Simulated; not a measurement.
Geometry relaxation, with input and output: ZnO (part 2 of 2)

The same run, continued: ZnO (P6₃mc, 4 atoms in the cell); DFT PBEsol, scalar-relativistic, plane waves, PAW, no spin polarisation; cutoff 420 eV, 12×12×6 k-mesh, Gaussian smearing of 0.02 eV. The structure derives from a Materials Project entry. It belongs to a series of runs on one base structure; here: uniaxial strain along c, a, b and atoms relaxed: -2.0 %.

Geometry of the input (Å; fractional positions):
```
3.2466  0.0000  0.0000
-1.6233  2.8117  0.0000
0.0000  0.0000  5.1098
Zn 0.6667  0.3333  0.5006
Zn 0.3333  0.6667  0.0006
O  0.6667  0.3333  0.8797
O  0.3333  0.6667  0.3797
```

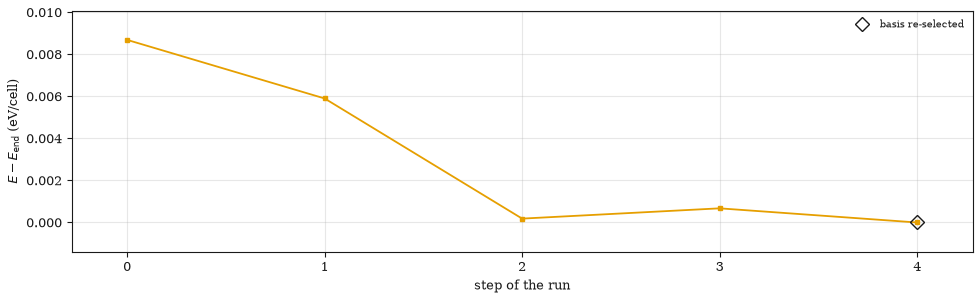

**Figure 1.** Progress of the relaxation, step by step (the first geometry is step 0 here and step 1 in the log).

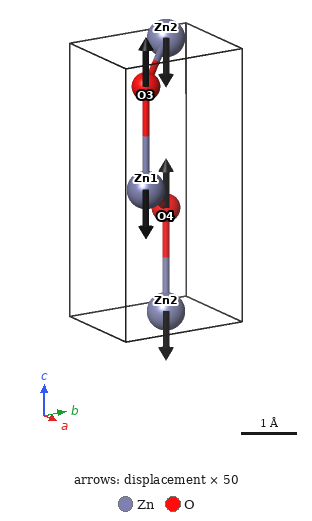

**Figure 2.** The starting structure with the displacements as black arrows, magnified 50 times (ball-and-stick view of the cell of the calculation, seen slightly off an axis). Over 3 geometry steps the energy falls by 8.0 meV per cell of the calculation. The largest force component goes from 0.25 to 0.00028 eV/Å. The pressure goes from 1.60 to 0.90 GPa. The largest moves relative to the cell, 0.019 Å, are those of Zn1, Zn2, O3 and O4. Largest moves by element: O 0.019 Å, Zn 0.019 Å. The volume changes by +0.3 %, with a = b 3.247 → 3.252 Å (+0.2 %), c stays at 5.110 Å. Among the contacts that change: Zn1–O3 1.937 → 1.974 Å, Zn1–O4 1.974 → 1.965 Å. The space group stays P6_3mc (No. 186). A last SCF at the same geometry on a re-selected plane-wave basis shifts the energy by −0.7 meV per cell of the calculation. (Atoms are counted from 1 in the order of the input.)

```
basis re-selected at this cell: Δ(F+E_penalty+E_count) = -6.740e-4 eV, ΔP = +0.026 GPa vs the last step (what re-selecting the basis moved, of the pressure what is left beyond the Pulay correction that the steps carried, after the strain that the cell walked since its last selection, with what the two solves' SCF thresholds leave and, on support functions, any second-order correction that the steps lacked; it is no measure of the basis error at this ecutwfc). This SCF's stress stands 9.52e-3 GPa from its target on what of the cell is left free (relax.cell.stress_tol is 1.50e-2 GPa) and its largest allowed force component is 2.78e-4 eV/Å (relax.f_tol is 8.00e-3 eV/Å): within both
SCF converged after 8 iterations
Free energy (F): -7684.249837 eV
Harris-Foulkes:  -7684.249837 eV  (|F-HF|=1.82e-12)
Internal energy: -7684.249837 eV  (E = F + TS)
E sigma→0 (E₀):  -7684.249837 eV
Fermi energy:    7.683375 eV
--- Per-component energies (eV) ---
  E_band       = 66.837835
  E_kinetic    = 611.167455
  E_local      = -3976.875203  (includes V_loc(G=0)·N_el)
  E_nonlocal   = 1338.201580
  E_hartree    = 1630.610414
  E_xc         = -415.212677
  E_vxc        = -289.797097  (∫ρ·V_xc dr)
  E_paw        = -3894.601273  (= ΣΔE_a)
  E_vpaw       = -877.083995  (= ΣTr[D̂ρ^β])
  E_aug_tail   = 0.004251  (compensation charges beyond the density's cutoff)
  E_ewald      = -2979.209671
  E_core_change = 1.665286  (= ΣΔE_core)
  E_smearing   = -0.000000  (= −TS)
  E_closure    = -0.000000  (closes the sum)
  Σ components = -7684.249837   (vs F -7684.249837, Δ=0.00e0)
--- Forces (eV/Å), atoms counted from 1 ---
  atom   1  Zn     0.00000000    -0.00000000     0.00027775
  atom   2  Zn    -0.00000000     0.00000000     0.00027775
  atom   3  O     -0.00000000     0.00000000    -0.00027792
  atom   4  O      0.00000000    -0.00000000    -0.00027792
  max |Σ_I F_I| component: 3.41e-7 eV/Å
--- Stress (GPa, compression-positive) ---
        0.009515      -0.000000      -0.000000
       -0.000000       0.009515      -0.000000
       -0.000000      -0.000000       2.666378
  P = ⅓ Tr σ = 0.8951 GPa (8.951 kbar)
--- Band table (eV; the first three rows and the last of 172) ---
  k-point 0: bands = ["-10.8355", "-10.0279", "1.5002", "1.5002", "1.5926", "1.6488", "1.6782", "1.6782", "2.7466", "2.7466", "2.9822", "2.9822", "3.2814", "6.4881", "6.4881", "7.2147", "7.3107", "7.3107", "8.0557", "12.4101", "15.6681", "19.9676"]
  k-point 1: bands = ["-10.7842", "-10.0849", "1.4731", "1.5046", "1.5046", "1.5847", "1.6582", "1.6582", "2.7692", "2.7692", "2.9741", "2.9741", "3.6015", "6.5444", "6.5444", "6.6569", "7.2568", "7.2568", "8.7208", "12.2104", "15.8452", "19.9646"]
  k-point 2: bands = ["-10.6421", "-10.2385", "1.3270", "1.4406", "1.5225", "1.5225", "1.6103", "1.6103", "2.8260", "2.8260", "2.9453", "2.9453", "4.3018", "5.8864", "6.6979", "6.6979", "7.1097", "7.1097", "9.7441", "11.6339", "16.4228", "18.9760"]
  k-point 171: bands = ["-9.9761", "-9.9761", "1.0379", "1.0379", "2.0173", "2.0173", "2.0675", "2.0675", "2.9526", "2.9526", "3.0505", "3.0505", "3.5165", "3.5165", "5.7109", "5.7109", "6.0110", "6.0110", "12.9776", "12.9776", "15.7540", "15.7540"]
--- Relaxed structure (4 steps of the walk, 4 accepted, 1 SCFs on fresh bases) ---
  F+E_penalty+E_count = -7684.24983665 eV   max|allowed force component| = 2.778e-4 eV/Å   (the final SCF, on the basis selected at the relaxed cell)
  cell:  # Å, volume = 46.7961 Å³
    - [3.2519037716350474, 9.303269009815321e-19, -3.4310964640851694e-82]
    - [-1.6259518858175237, 2.8162312768983804, -1.919769685731066e-82]
    - [-5.400128190523097e-82, -6.606674440660708e-82, 5.1097940988]
  atoms:
    - { symbol: Zn, position: [0.6666666665388576, 0.33333333346114236, 0.4970128747768442] }
    - { symbol: Zn, position: [0.3333333334611423, 0.6666666665388576, -0.002987125223155974] }
    - { symbol: O, position: [0.6666666667752483, 0.33333333322475156, 0.8832971252231561] }
    - { symbol: O, position: [0.3333333332247516, 0.6666666667752484, 0.383297125223156] }
```

Trajectory as extended XYZ (Å, eV, eV/Å), 5 frames, from step=1 to step=5
```
4
Lattice="3.2466 0.0000 0.0000 -1.6233 2.8117 0.0000 0.0000 0.0000 5.1098" Properties=species:S:1:pos:R:3:forces:R:3 step=1 energy=-7684.24115 pressure_GPa=1.60
Zn    1.6233    0.9372    2.5582    0.0000   0.0000  -0.2525
Zn    0.0000    1.8744    0.0033    0.0000   0.0000  -0.2525
O     1.6233    0.9372    4.4949    0.0000   0.0000   0.2525
O     0.0000    1.8744    1.9400    0.0000   0.0000   0.2525
4
Lattice="3.2481 0.0000 0.0000 -1.6240 2.8129 0.0000 0.0000 0.0000 5.1098" Properties=species:S:1:pos:R:3:forces:R:3 step=2 energy=-7684.24394 pressure_GPa=1.40
Zn    1.6240    0.9376    2.5548    0.0000   0.0000  -0.2018
Zn    0.0000    1.8753   -0.0001    0.0000   0.0000  -0.2018
O     1.6240    0.9376    4.4983    0.0000   0.0000   0.2021
O     0.0000    1.8753    1.9434    0.0000   0.0000   0.2021
4
Lattice="3.2443 0.0000 0.0000 -1.6222 2.8096 0.0000 0.0000 0.0000 5.1098" Properties=species:S:1:pos:R:3:forces:R:3 step=3 energy=-7684.24965 pressure_GPa=1.63
Zn    1.6222    0.9365    2.5417    0.0000   0.0000  -0.0073
Zn    0.0000    1.8731   -0.0132    0.0000   0.0000  -0.0073
O     1.6222    0.9365    4.5114    0.0000   0.0000   0.0073
O     0.0000    1.8731    1.9565    0.0000   0.0000   0.0073
4
Lattice="3.2519 0.0000 0.0000 -1.6260 2.8162 0.0000 0.0000 0.0000 5.1098" Properties=species:S:1:pos:R:3:forces:R:3 step=4 energy=-7684.24916 pressure_GPa=0.87
Zn    1.6260    0.9387    2.5396    0.0000   0.0000   0.0006
Zn    0.0000    1.8775   -0.0153    0.0000   0.0000   0.0006
O     1.6260    0.9387    4.5135    0.0000   0.0000  -0.0002
O     0.0000    1.8775    1.9586    0.0000   0.0000  -0.0002
4
Lattice="3.2519 0.0000 0.0000 -1.6260 2.8162 0.0000 0.0000 0.0000 5.1098" Properties=species:S:1:pos:R:3:forces:R:3 step=5 energy=-7684.24984 pressure_GPa=0.90
Zn    1.6260    0.9387    2.5396    0.0000   0.0000   0.0003
Zn    0.0000    1.8775   -0.0153    0.0000   0.0000   0.0003
O     1.6260    0.9387    4.5135    0.0000   0.0000  -0.0003
O     0.0000    1.8775    1.9586    0.0000   0.0000  -0.0003
```

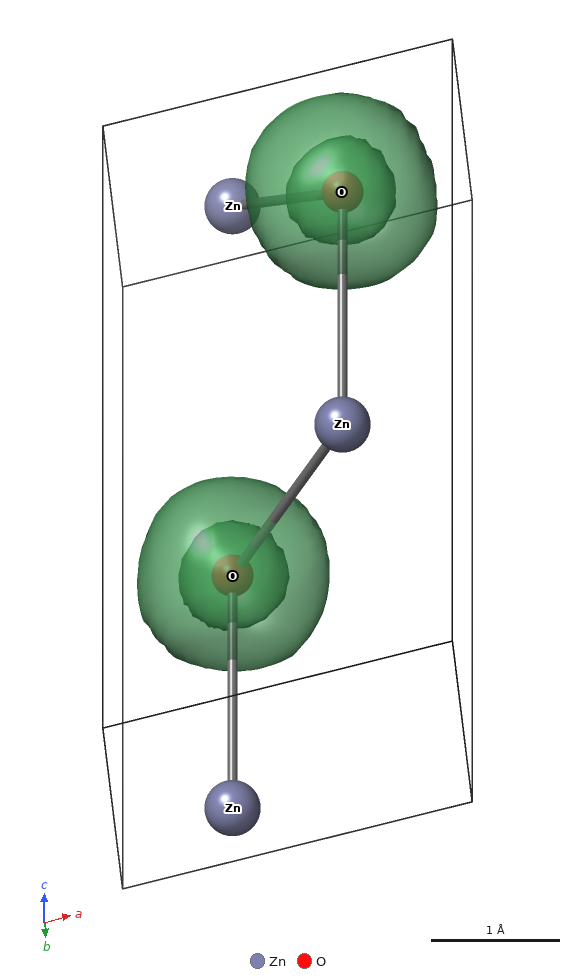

**Figure 3.** Isosurface of the ELF at 0.75 (green), seen at an oblique angle. Only the valence region is drawn (cores and ρ < 0.01 e/Å³ removed). Sticks mark near contacts. The outline is the cell set on symmetry axes. Along the contacts the grid gives the following. Zn–O (1.97 Å): the ELF is about 0.25 at the midpoint. The plotted fields are those of the smooth pseudo-waves, so they aren't physical inside the PAW spheres.

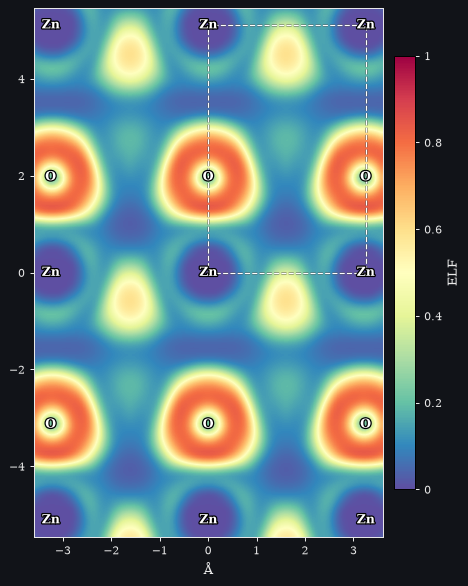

**Figure 4.** ELF on the (010) plane of the conventional cell. Atoms in the plane: Zn and O. Zn–O (1.97 Å): the ELF is about 0.25 at the midpoint.

Results in brief

- outcome: converged
- space group (tolerance 0.01 Å): P6₃mc (186)
- electrons treated: 36
- free energy: −7684.2498 eV
- Fermi energy: 7.683 eV
- gap on the k-point mesh: 0.75 eV
- pressure: 0.90 GPa
- final volume: 46.80 Å³
- largest force (length of the vector) at the end: under 0.001 eV/Å
- final cell: a = 3.252 Å, b = 3.252 Å, c = 5.110 Å, α = 90.00°, β = 90.00°, γ = 120.00°
- wall time: 1.8 min
- peak memory: 0.54 GiB

Hardware: one thread of Arm Neoverse V2. The host was shared, and the program was a development build.
